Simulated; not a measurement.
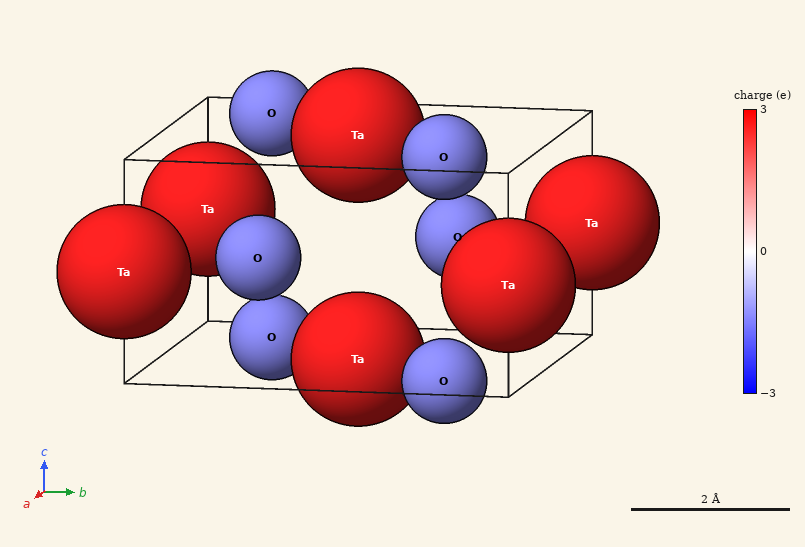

Structure drawing (spheres-only), viewed slightly off an axis. The edges of the simulation cell are marked. The atoms of this TaO$_{2}$ cell are coloured by their Bader charge.

Calculation details: DFT r2SCAN, scalar-relativistic, plane waves, PAW; a kinetic-energy cutoff of 500 eV, an 8×8×14 grid in reciprocal space, Gaussian smearing of 0.1 eV, no spin polarisation.

Question: Which element is the most positive, and which the most negative?

Answer: Most positive: Ta; most negative: O. Charges: about Ta +2.6 e; O -1.3 e.

The initial geometry was a structure listed in the Materials Project. Earlier steps of the study may have refined or changed the cell and positions. It went into a calculation with the program.

At this level of theory the cell isn't at rest (stretched, at -6 GPa), so its distances can differ from those at equilibrium, the more so the softer the solid.

A run of the r2SCAN single point behind this (6 atoms in its input) took 3.8 min of wall time on one thread of Intel Xeon Platinum 8259CL (Skylake/Cascade Lake), with a peak memory of 0.83 GiB. The host was shared, and the program was a development build.
